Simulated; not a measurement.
A series of calculations on TaN

Part 1: Vibrations

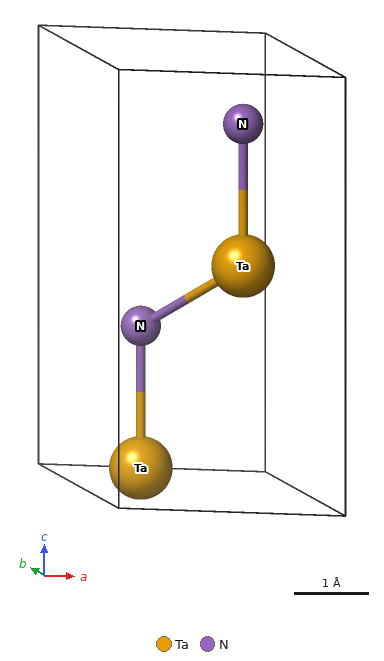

Normal modes of solid TaN at 0.98 times its rest volume, space group P6₃mc (No. 186), at the zone centre. The picture is a ball-and-stick view of the cell of the calculation, seen from a free direction.

All numbers below come from an electronic-structure code, DFT PBE, scalar-relativistic, plane waves, PAW.

Input file:
```yaml
crystal:
  lattice:
    - [3.1258661737, 0.0, 0.0]
    - [-1.5629330869, 2.7070795153, 0.0]
    - [0.0, 0.0, 6.0865462555]
  atoms:
    - { symbol: Ta, position: [0.3333333333, 0.6666666667, 0.030579338] }
    - { symbol: Ta, position: [0.6666666667, 0.3333333333, 0.530579338] }
    - { symbol: "N", position: [0.3333333333, 0.6666666667, 0.354420662] }
    - { symbol: "N", position: [0.6666666667, 0.3333333333, 0.854420662] }
basis:
  ecutwfc: 420
kpoints:
  mp_grid: { grid: [18, 18, 8] }
hamiltonian:
  xc: pbe
scf:
  occupations: { method: fermi_dirac, width: 0.15 }
output:
  eigenvalues: true
phonons:
  method: dfpt
  eigenvectors: true
```

Launched with:
```bash
dft run input.yaml --threads 1 --pin off --max-ram 3072MiB --backend cpu --events-out ev --progress --plain --runs-dir out
```

The frequencies depend somewhat on the k-mesh and the smearing.

**List the optical modes.**

The calculation's cell holds 4 atoms, so there are 9 optical modes, in 6 levels. The optical modes span 2E₂ + 2B₁ + E₁ + A₁. No level is unstable.

```
level  symmetry  frequency (cm⁻¹)                    activity
    1        E₂                81                Raman-active
    2        B₁               180                      silent
    3        E₂               367                Raman-active
    4        E₁               484  infrared- and Raman-active
    5        B₁               584                      silent
    6        A₁               661  infrared- and Raman-active
```

In this calculation the crystal has no gap, so free carriers would screen its infrared response.

The displacement patterns (one member of each degenerate set):

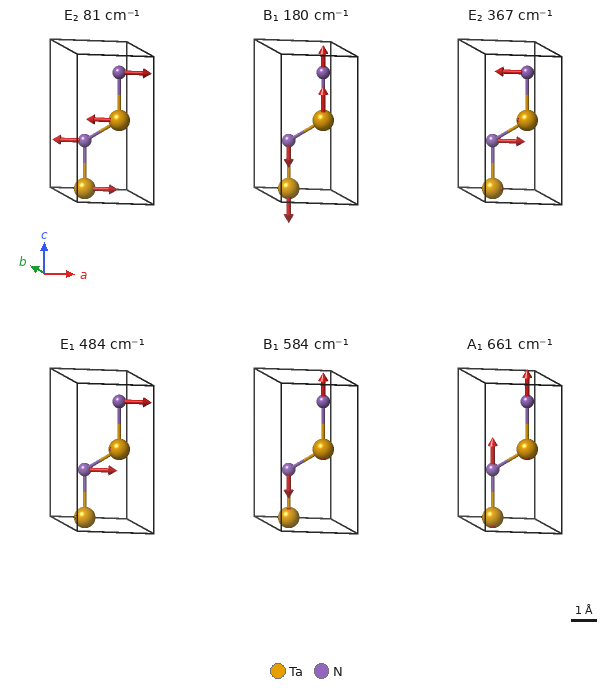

Part 2: Vibrations

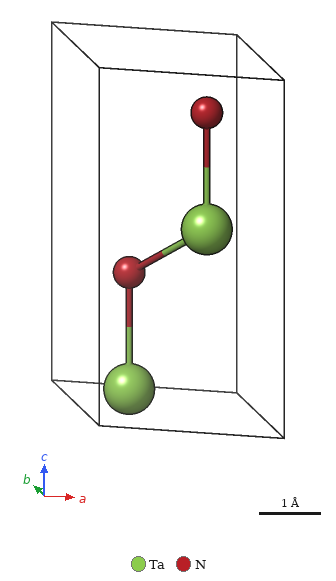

Lattice vibrations of a crystal of TaN at 1.02 times its rest volume, at the zone centre. Style: ball-and-stick. Shown: the cell of the calculation, slightly off an axis.

Level of theory: DFT PBE, scalar-relativistic, plane waves, PAW. Settings: plane-wave cutoff 420 eV; k-point mesh 18 × 18 × 8; occupations fermi dirac; smearing width 0.15 eV; no spin polarisation.

The frequencies depend somewhat on the k-mesh and the smearing.

Q: List the optical modes.

A: The calculation's cell holds 4 atoms, so there are 9 optical modes, in 6 levels. The optical modes span 2E₂ + 2B₁ + E₁ + A₁. No level is unstable.

| level | symmetry | frequency (cm⁻¹) | activity |
| --- | --- | --- | --- |
| 1 | E₂ | 88 | Raman-active |
| 2 | B₁ | 159 | silent |
| 3 | E₂ | 337 | Raman-active |
| 4 | E₁ | 452 | infrared- and Raman-active |
| 5 | B₁ | 534 | silent |
| 6 | A₁ | 613 | infrared- and Raman-active |

In this calculation the crystal has no gap, so free carriers would screen its infrared response.

The displacement patterns (one member of each degenerate set):

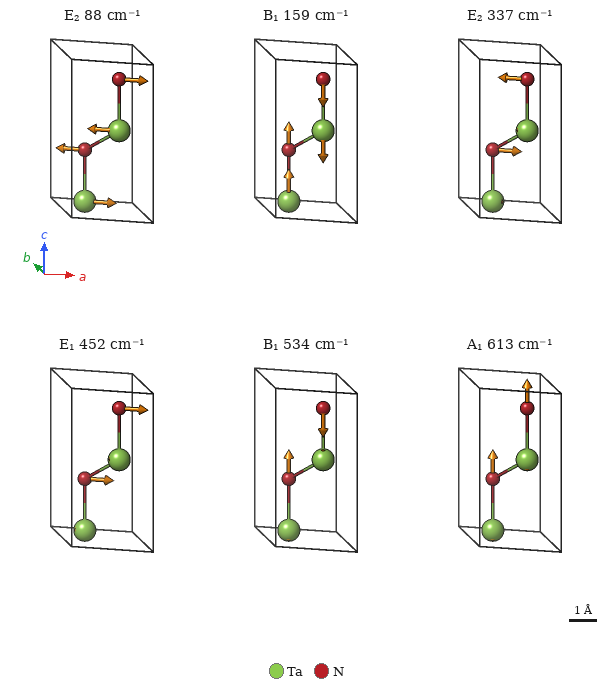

Part 3: One mode

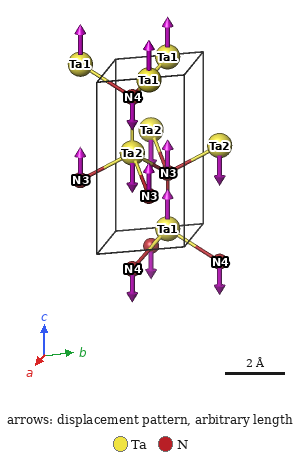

One vibrational mode of solid TaN at the zone centre. The purple arrows are the displacements of the atoms (eigenvector over the root of the mass), of arbitrary overall length and sign. A ball-and-stick model of the cell of the calculation, seen slightly off an axis.

The calculation used DFT PBE, scalar-relativistic, plane waves, PAW. (plane-wave cutoff 420 eV; k-point mesh 18 × 18 × 8; occupations fermi dirac; smearing width 0.15 eV; no spin polarisation)

The frequencies depend somewhat on the k-mesh and the smearing.

What mode is this, and where does it lie in the spectrum?

Answer. This is the B₁ mode at 169 cm⁻¹, optical level 2 of 6, counted from below, silent by symmetry (neither infrared- nor Raman-active). All motion is along c; atoms of one kind move against one another, with no net shift of any sublattice; the kinetic energy is shared as Ta 94 %, N 6 %.

Run times: 3 timed runs behind this (PBE phonon) took 10 to 12 min of wall time each, on one thread of Intel Xeon Platinum 8375C (Ice Lake). The hosts were shared, so the times are rough. The program was a development build.
